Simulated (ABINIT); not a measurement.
# Geometry relaxation of SiC (part 3 of 3)

The same run, continued: SiC (4 atoms in the cell); Kohn-Sham DFT of a periodic cell, PBEsol, JTH PAW PBE v2.0, no spin polarisation (ABINIT 10.8.3); cutoff 517.02 eV, 10×10×5 k-mesh, fermi-dirac of 0.05 eV. The structure derives from an entry of the Crystallography Open Database.

Geometry of the input (Å; fractional positions):
```
3.0760  0.0000  0.0000
-1.5380  2.6639  0.0000
0.0000  0.0000  5.0480
Si 0.6667  0.3333  0.5000
Si 0.3333  0.6667  0.0000
C  0.6667  0.3333  0.8850
C  0.3333  0.6667  0.3850
```

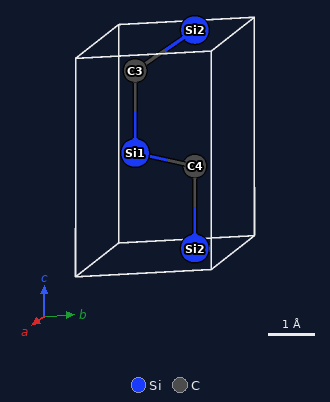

**Figure 1.** The geometry at step 2 of the log (ball-and-stick view of the cell of the calculation, seen slightly off an axis; atoms are numbered from 1 in the order of the input).

Output, continued
```
--- !ResultsGS
iteration_state: {dtset: 1, itime: 4, icycle: 1, }
comment   : Summary of ground state results
lattice_vectors:
- [  5.8169394,   0.0000000,   0.0000000, ]
- [ -2.9084697,   5.0376173,   0.0000000, ]
- [  0.0000000,   0.0000000,   9.5040154, ]
lattice_lengths: [   5.81694,    5.81694,    9.50402, ]
lattice_angles: [ 90.000,  90.000, 120.000, ] # degrees, (23, 13, 12)
lattice_volume:   2.7850105E+02
convergence: {deltae: -4.888E-11, res2:  4.733E-10, residm:  2.604E-05, diffor: null, }
etotal    :  -1.94573140E+01
entropy   :   0.00000000E+00
fermie    :   3.30849077E-01
cartesian_stress_tensor: # hartree/bohr^3
- [  2.20745862E-05,   0.00000000E+00,   0.00000000E+00, ]
- [  0.00000000E+00,   2.20745861E-05,   0.00000000E+00, ]
- [  0.00000000E+00,   0.00000000E+00,  -4.93693782E-05, ]
pressure_GPa:   5.1195E-02
xred      :
- [  6.6667E-01,   3.3333E-01,   5.0426E-01, Si]
- [  3.3333E-01,   6.6667E-01,   4.2595E-03, Si]
- [  6.6667E-01,   3.3333E-01,   8.8074E-01,  C]
- [  3.3333E-01,   6.6667E-01,   3.8074E-01,  C]
cartesian_forces: # hartree/bohr
- [ -3.47172936E-29,   6.68134627E-30,   3.49415576E-04, ]
- [  1.15724312E-29,   3.34067313E-29,   3.49415576E-04, ]
- [  1.15724312E-29,  -4.47650200E-28,  -3.49415576E-04, ]
- [  1.15724312E-29,   4.07562122E-28,  -3.49415576E-04, ]
force_length_stats: {min:   3.49415576E-04, max:   3.49415576E-04, mean:   3.49415576E-04, }
...

 Integrated electronic density in atomic spheres:
 ------------------------------------------------
 Atom  Sphere_radius  Integrated_density
    1        1.90945          1.67392492
    2        1.90945          1.67392492
    3        1.50737          2.56736734
    4        1.50737          2.56736734

---OUTPUT-----------------------------------------------------------------------

 Cartesian coordinates (xcart) [bohr]
  2.90846968270407E+00  1.67920575426923E+00  4.79249036680772E+00
  2.00709232019729E-17  3.35841150853846E+00  4.04826797803875E-02
  2.90846968270407E+00  1.67920575426923E+00  8.37057092625798E+00
  2.00709232019729E-17  3.35841150853846E+00  3.61856323923066E+00
 Reduced coordinates (xred)
  6.66666666666667E-01  3.33333333333333E-01  5.04259534332289E-01
  3.33333333333333E-01  6.66666666666667E-01  4.25953433228892E-03
  6.66666666666667E-01  3.33333333333333E-01  8.80740465667711E-01
  3.33333333333333E-01  6.66666666666667E-01  3.80740465667711E-01
 Cartesian forces (fcart) [Ha/bohr]; max,rms= 3.49416E-04 2.01735E-04 (free atoms)
 -3.47172935887067E-29  6.68134626620497E-30  3.49415576372979E-04
  1.15724311962356E-29  3.34067313310248E-29  3.49415576372979E-04
  1.15724311962356E-29 -4.47650199835733E-28 -3.49415576372979E-04
  1.15724311962356E-29  4.07562122238503E-28 -3.49415576372979E-04
 Gradient of E wrt nuclear positions in reduced coordinates (gred)
  2.01948391736579E-28 -1.34632261157719E-28 -3.32085100978296E-03
 -6.73161305788597E-29 -1.34632261157719E-28 -3.32085100978296E-03
 -6.73161305788597E-29  2.28874843968123E-27  3.32085100978296E-03
 -6.73161305788597E-29 -2.01948391736579E-27  3.32085100978296E-03
 Scale of Primitive Cell (acell) [bohr]
  5.81693936540813E+00  5.81693936548652E+00  9.50401537405466E+00
 Real space primitive translations (rprimd) [bohr]
  5.81693936540813E+00  0.00000000000000E+00  0.00000000000000E+00
 -2.90846968270406E+00  5.03761726280769E+00  0.00000000000000E+00
  0.00000000000000E+00  0.00000000000000E+00  9.50401537405466E+00
 Unitary Cell Volume (ucvol) [Bohr^3]=  2.78501049127397E+02
 Angles (23,13,12)= [degrees]
  9.00000000000000E+01  9.00000000000000E+01  1.19999999999554E+02
 Lengths [Bohr]
  5.81693936540813E+00  5.81693936548652E+00  9.50401537405466E+00
 Stress tensor in cartesian coordinates (strten) [Ha/bohr^3]
  2.20745862312588E-05  0.00000000000000E+00  0.00000000000000E+00
  0.00000000000000E+00  2.20745860954460E-05  0.00000000000000E+00
  0.00000000000000E+00  0.00000000000000E+00 -4.93693782320655E-05
 Total energy (etotal) [Ha]= -1.94573139512610E+01

 Difference of energy with previous step (new-old):
           Absolute (Ha)=-5.24482E-05
           Relative     =-2.69556E-06

--- Iteration: ( 5/60) Internal Cycle: (1/1)
--------------------------------------------------------------------------------

---SELF-CONSISTENT-FIELD CONVERGENCE--------------------------------------------

--- !BeginCycle
iteration_state: {dtset: 1, itime: 5, icycle: 1, }
solver: {iscf: 17, nstep: 100, nline: 4, wfoptalg: 10, }
tolerances: {tolvrs: 1.00E-09, }
...

     iter   Etot(hartree)      deltaE(h)  residm     nres2
 ETOT  1  -19.457369951404    -1.946E+01 3.101E-05 6.410E-03
 ETOT  2  -19.457349194006     2.076E-05 2.351E-05 6.945E-04
 ETOT  3  -19.457346262818     2.931E-06 2.873E-05 1.614E-05
 ETOT  4  -19.457346251435     1.138E-08 1.878E-05 3.139E-06
 ETOT  5  -19.457346253238    -1.803E-09 2.249E-05 9.784E-08
 ETOT  6  -19.457346253480    -2.418E-10 1.474E-05 1.133E-08
 ETOT  7  -19.457346253565    -8.546E-11 1.676E-05 6.469E-10

 At SCF step    7       nres2   =  6.47E-10 < tolvrs=  1.00E-09 =>converged.

 Cartesian components of stress tensor (hartree/bohr^3)
  sigma(1 1)=  3.85238032E-08  sigma(3 2)=  0.00000000E+00
  sigma(2 2)=  3.85236683E-08  sigma(3 1)=  0.00000000E+00
  sigma(3 3)=  3.70553365E-07  sigma(2 1)=  0.00000000E+00

--- !ResultsGS
iteration_state: {dtset: 1, itime: 5, icycle: 1, }
comment   : Summary of ground state results
lattice_vectors:
- [  5.8087434,   0.0000000,   0.0000000, ]
- [ -2.9043717,   5.0305194,   0.0000000, ]
- [  0.0000000,   0.0000000,   9.5336930, ]
lattice_lengths: [   5.80874,    5.80874,    9.53369, ]
lattice_angles: [ 90.000,  90.000, 120.000, ] # degrees, (23, 13, 12)
lattice_volume:   2.7858401E+02
convergence: {deltae: -8.546E-11, res2:  6.469E-10, residm:  1.676E-05, diffor: null, }
etotal    :  -1.94573463E+01
entropy   :   0.00000000E+00
fermie    :   3.30410299E-01
cartesian_stress_tensor: # hartree/bohr^3
- [  3.85238032E-08,   0.00000000E+00,   0.00000000E+00, ]
- [  0.00000000E+00,   3.85236683E-08,   0.00000000E+00, ]
- [  0.00000000E+00,   0.00000000E+00,   3.70553365E-07, ]
pressure_GPa:  -4.3896E-03
xred      :
- [  6.6667E-01,   3.3333E-01,   5.0462E-01, Si]
- [  3.3333E-01,   6.6667E-01,   4.6175E-03, Si]
- [  6.6667E-01,   3.3333E-01,   8.8038E-01,  C]
- [  3.3333E-01,   6.6667E-01,   3.8038E-01,  C]
cartesian_forces: # hartree/bohr
- [  9.27100759E-29,   2.67630936E-28,  -1.22341556E-05, ]
- [  9.27100759E-29,   4.81735685E-28,  -1.22341556E-05, ]
- [ -2.78130228E-28,  -6.95840434E-28,   1.22341556E-05, ]
- [  9.27100759E-29,  -5.35261872E-29,   1.22341556E-05, ]
force_length_stats: {min:   1.22341556E-05, max:   1.22341556E-05, mean:   1.22341556E-05, }
...

 Integrated electronic density in atomic spheres:
 ------------------------------------------------
 Atom  Sphere_radius  Integrated_density
    1        1.90945          1.66753890
    2        1.90945          1.66753890
    3        1.50737          2.57655504
    4        1.50737          2.57655504

---OUTPUT-----------------------------------------------------------------------

 Cartesian coordinates (xcart) [bohr]
  2.90437171833663E+00  1.67683979343852E+00  4.81086816015724E+00
  1.93126474695037E-17  3.35367958687704E+00  4.40216600667923E-02
  2.90437171833663E+00  1.67683979343852E+00  8.39329664509329E+00
  1.93126474695037E-17  3.35367958687704E+00  3.62645014500285E+00
 Reduced coordinates (xred)
  6.66666666666667E-01  3.33333333333333E-01  5.04617482445256E-01
  3.33333333333333E-01  6.66666666666667E-01  4.61748244525569E-03
  6.66666666666667E-01  3.33333333333333E-01  8.80382517554744E-01
  3.33333333333333E-01  6.66666666666667E-01  3.80382517554744E-01
 Cartesian forces (fcart) [Ha/bohr]; max,rms= 1.22342E-05 7.06339E-06 (free atoms)
  9.27100758540816E-29  2.67630936249914E-28 -1.22341556036886E-05
  9.27100758540816E-29  4.81735685249846E-28 -1.22341556036886E-05
 -2.78130227562245E-28 -6.95840434249777E-28  1.22341556036886E-05
  9.27100758540816E-29 -5.35261872499828E-29  1.22341556036886E-05
 Gradient of E wrt nuclear positions in reduced coordinates (gred)
 -5.38529044630877E-28 -1.07705808926175E-27  1.16636683642010E-04
 -5.38529044630877E-28 -2.15411617852351E-27  1.16636683642010E-04
  1.61558713389263E-27  2.69264522315439E-27 -1.16636683642010E-04
 -5.38529044630877E-28  5.38529044630877E-28 -1.16636683642010E-04
 Scale of Primitive Cell (acell) [bohr]
  5.80874343667327E+00  5.80874343675155E+00  9.53369300018089E+00
 Real space primitive translations (rprimd) [bohr]
  5.80874343667327E+00  0.00000000000000E+00  0.00000000000000E+00
 -2.90437171833663E+00  5.03051938031557E+00  0.00000000000000E+00
  0.00000000000000E+00  0.00000000000000E+00  9.53369300018089E+00
 Unitary Cell Volume (ucvol) [Bohr^3]=  2.78584009156043E+02
 Angles (23,13,12)= [degrees]
  9.00000000000000E+01  9.00000000000000E+01  1.19999999999554E+02
 Lengths [Bohr]
  5.80874343667327E+00  5.80874343675155E+00  9.53369300018089E+00
 Stress tensor in cartesian coordinates (strten) [Ha/bohr^3]
  3.85238032147260E-08  0.00000000000000E+00  0.00000000000000E+00
  0.00000000000000E+00  3.85236682749236E-08  0.00000000000000E+00
  0.00000000000000E+00  0.00000000000000E+00  3.70553364944983E-07
 Total energy (etotal) [Ha]= -1.94573462535652E+01

 Difference of energy with previous step (new-old):
           Absolute (Ha)=-3.23023E-05
           Relative     =-1.66016E-06

 At Broyd/MD step   5, gradients are converged :
  max grad (force/stress) = 3.7055E-05 < tolmxf= 5.0000E-05 ha/bohr (free atoms)

================================================================================

 ----iterations are completed or convergence reached----

 Mean square residual over all n,k,spin=   33.551E-09; max=  16.758E-06
 reduced coordinates (array xred) for    4 atoms
       0.666666666667      0.333333333333      0.504617482445
       0.333333333333      0.666666666667      0.004617482445
       0.666666666667      0.333333333333      0.880382517555
       0.333333333333      0.666666666667      0.380382517555
 rms dE/dt=  4.0211E-04; max dE/dt=  8.0327E-04; dE/dt below (all hartree)
    1       0.000000000000      0.000000000000      0.000803267253
    2       0.000000000000     -0.000000000000      0.000803267253
    3       0.000000000000      0.000000000000      0.000569993886
    4       0.000000000000      0.000000000000      0.000569993886

 cartesian coordinates (angstrom) at end:
    1      1.53692732429226     0.88734540442097     2.54580179328695
    2      0.00000000000000     1.77469080884195     0.02329525927766
    3      1.53692732429226     0.88734540442097     4.44154130591878
    4      0.00000000000000     1.77469080884195     1.91903477190949

 cartesian forces (hartree/bohr) at end:
    1      0.00000000000000     0.00000000000000    -0.00001223415560
    2      0.00000000000000     0.00000000000000    -0.00001223415560
    3     -0.00000000000000    -0.00000000000000     0.00001223415560
    4      0.00000000000000    -0.00000000000000     0.00001223415560
 frms,max,avg= 7.0633930E-06 1.2234156E-05   0.000E+00  0.000E+00 -7.202E-05 h/b

 cartesian forces (eV/Angstrom) at end:
    1      0.00000000000000     0.00000000000000    -0.00062910557540
    2      0.00000000000000     0.00000000000000    -0.00062910557540
    3     -0.00000000000000    -0.00000000000000     0.00062910557540
    4      0.00000000000000    -0.00000000000000     0.00062910557540
 frms,max,avg= 3.6321427E-04 6.2910558E-04   0.000E+00  0.000E+00 -3.703E-03 e/A
 length scales=  5.808743436673  5.808743436752  9.533693000181 bohr
              =  3.073854648585  3.073854648626  5.045013068019 angstroms
 Fermi (or HOMO) energy (eV) =   8.99092   Average Vxc (eV)= -11.61374
 Eigenvalues (   eV  ) for nkpt=  42  k points:
 kpt#   1, nband= 12, wtk=  0.00200, kpt=  0.0000  0.0000  0.0000 (reduced coord)
  -7.76289   -4.15285   -0.92857    6.53293    6.53293    7.75330    7.86987    7.86987
  12.61506   13.99836   14.45458   14.45458
 prteigrs : prtvol=0 or 1, do not print more k-points.

--- !EnergyTerms
iteration_state     : {dtset: 1, itime: 5, icycle: 1, }
comment             : Components of total free energy in Hartree
kinetic             :  1.01236145747730E+01
hartree             :  2.33841127314238E+00
xc                  : -9.16002981705686E+00
Ewald energy        : -2.09181719916386E+01
psp_core            :  1.04603856118912E+00
local_psp           : -8.02856598621846E+00
PAW spherical_terms :  5.14135040607400E+00
internal            : -1.94573529797354E+01
'-kT*entropy'       : -2.02541030571457E-13
total_energy        : -1.94573529797356E+01
total_energy_eV     : -5.29461547255974E+02
...

--- !EnergyTermsDC
iteration_state     : {dtset: 1, itime: 5, icycle: 1, }
comment             : '"Double-counting" decomposition of free energy'
band_energy         :  1.05145053340883E+00
Ewald energy        : -2.09181719916386E+01
psp_core            :  1.04603856118912E+00
xc_dc               : -3.39248735898167E+00
PAW spherical_terms :  2.75582400245732E+00
internal            : -1.94573462535650E+01
'-kT*entropy'       : -2.02541030571457E-13
total_energy_dc     : -1.94573462535652E+01
total_energy_dc_eV  : -5.29461364227553E+02
...

--- !EnergyTermsWithPAWCore
iteration_state     : {dtset: 1, itime: 5, icycle: 1, }
comment             : 'Components of total free energy, including PAW core contributions'
Total energy        : -6.54953429057261E+02
Total energy DC     : -6.54953422331091E+02
Total energy (eV)   : -1.78221907312068E+04
Total energy DC (eV): -1.78221905481784E+04
...

 rms coord change=  2.6659E-03   atom, delta coord (reduced):
     1        0.000000000000      0.000000000000      0.004617482445
     2        0.000000000000      0.000000000000      0.004617482445
     3        0.000000000000      0.000000000000     -0.004617482445
     4        0.000000000000      0.000000000000     -0.004617482445

 Cartesian components of stress tensor (hartree/bohr^3)
  sigma(1 1)=  3.85238032E-08  sigma(3 2)=  0.00000000E+00
  sigma(2 2)=  3.85236683E-08  sigma(3 1)=  0.00000000E+00
  sigma(3 3)=  3.70553365E-07  sigma(2 1)=  0.00000000E+00

-Cartesian components of stress tensor (GPa)         [Pressure= -4.3896E-03 GPa]
- sigma(1 1)=  1.13340942E-03  sigma(3 2)=  0.00000000E+00
- sigma(2 2)=  1.13340545E-03  sigma(3 1)=  0.00000000E+00
- sigma(3 3)=  1.09020564E-02  sigma(2 1)=  0.00000000E+00

== END DATASET(S) ==============================================================
================================================================================

 -outvars: echo values of variables after computation  --------
            acell      5.8087434367E+00  5.8087434368E+00  9.5336930002E+00 Bohr
           etotal     -1.9457346254E+01
            fcart      9.2710075854E-29  2.6763093625E-28 -1.2234155604E-05
                       9.2710075854E-29  4.8173568525E-28 -1.2234155604E-05
                      -2.7813022756E-28 -6.9584043425E-28  1.2234155604E-05
                       9.2710075854E-29 -5.3526187250E-29  1.2234155604E-05
            rprim      1.0000000000E+00  0.0000000000E+00  0.0000000000E+00
                      -4.9999999999E-01  8.6602540379E-01  0.0000000000E+00
                       0.0000000000E+00  0.0000000000E+00  1.0000000000E+00
           strten      3.8523803215E-08  3.8523668275E-08  3.7055336494E-07
                       0.0000000000E+00  0.0000000000E+00  0.0000000000E+00
           xangst      1.5369273243E+00  8.8734540442E-01  2.5458017933E+00
                       1.0219812916E-17  1.7746908088E+00  2.3295259278E-02
                       1.5369273243E+00  8.8734540442E-01  4.4415413059E+00
                       1.0219812916E-17  1.7746908088E+00  1.9190347719E+00
             xred      6.6666666667E-01  3.3333333333E-01  5.0461748245E-01
                       3.3333333333E-01  6.6666666667E-01  4.6174824453E-03
                       6.6666666667E-01  3.3333333333E-01  8.8038251755E-01
                       3.3333333333E-01  6.6666666667E-01  3.8038251755E-01
 Calculation completed.
```

Trajectory as extended XYZ (Å, eV, eV/Å), 5 frames, from step=0 to step=4
```
4
Lattice="3.0760 0.0000 0.0000 -1.5380 2.6639 0.0000 0.0000 0.0000 5.0480" Properties=species:S:1:pos:R:3:forces:R:3 step=0 energy=-529.42557
Si    1.5380    0.8880    2.5240    0.0000   0.0000   0.7415
Si    0.0000    1.7759    0.0000    0.0000   0.0000   0.7415
C     1.5380    0.8880    4.4675    0.0000   0.0000  -0.7415
C     0.0000    1.7759    1.9435    0.0000   0.0000  -0.7415
4
Lattice="3.0805 0.0000 0.0000 -1.5402 2.6678 0.0000 0.0000 0.0000 5.0308" Properties=species:S:1:pos:R:3:forces:R:3 step=1 energy=-529.44660
Si    1.5402    0.8893    2.5230    0.0000   0.0000   0.4753
Si    0.0000    1.7785    0.0076    0.0000   0.0000   0.4753
C     1.5402    0.8893    4.4446    0.0000   0.0000  -0.4753
C     0.0000    1.7785    1.9292    0.0000   0.0000  -0.4753
4
Lattice="3.0810 0.0000 0.0000 -1.5405 2.6683 0.0000 0.0000 0.0000 5.0190" Properties=species:S:1:pos:R:3:forces:R:3 step=2 energy=-529.45906
Si    1.5405    0.8894    2.5295    0.0000   0.0000   0.0355
Si    0.0000    1.7788    0.0200    0.0000   0.0000   0.0355
C     1.5405    0.8894    4.4217    0.0000   0.0000  -0.0355
C     0.0000    1.7788    1.9123    0.0000   0.0000  -0.0355
4
Lattice="3.0782 0.0000 0.0000 -1.5391 2.6658 0.0000 0.0000 0.0000 5.0293" Properties=species:S:1:pos:R:3:forces:R:3 step=3 energy=-529.46048
Si    1.5391    0.8886    2.5361    0.0000   0.0000   0.0180
Si    0.0000    1.7772    0.0214    0.0000   0.0000   0.0180
C     1.5391    0.8886    4.4295    0.0000   0.0000  -0.0180
C     0.0000    1.7772    1.9149    0.0000   0.0000  -0.0180
4
Lattice="3.0739 0.0000 0.0000 -1.5369 2.6620 0.0000 0.0000 0.0000 5.0450" Properties=species:S:1:pos:R:3:forces:R:3 step=4 energy=-529.46136
Si    1.5369    0.8873    2.5458    0.0000   0.0000  -0.0006
Si    0.0000    1.7747    0.0233    0.0000   0.0000  -0.0006
C     1.5369    0.8873    4.4415    0.0000   0.0000   0.0006
C     0.0000    1.7747    1.9190    0.0000   0.0000   0.0006
```

Key numbers

```tsv
quantity	value
outcome	converged
space group (tolerance 0.01 Å)	P6₃mc (186)
electrons treated	16
free energy	−529.4614 eV
Fermi energy	8.991 eV
gap on the k-point mesh	2.28 eV
pressure	0.00 GPa
final volume	41.28 Å³
largest force (length of the vector) at the end	0.001 eV/Å
final cell	a = 3.074 Å, b = 3.074 Å, c = 5.045 Å, α = 90.00°, β = 90.00°, γ = 120.00°
hardware	1 thread of Arm Neoverse V2, 128 GiB of memory available, shared host
wall time	1.9 min
peak memory	0.12 GiB
```
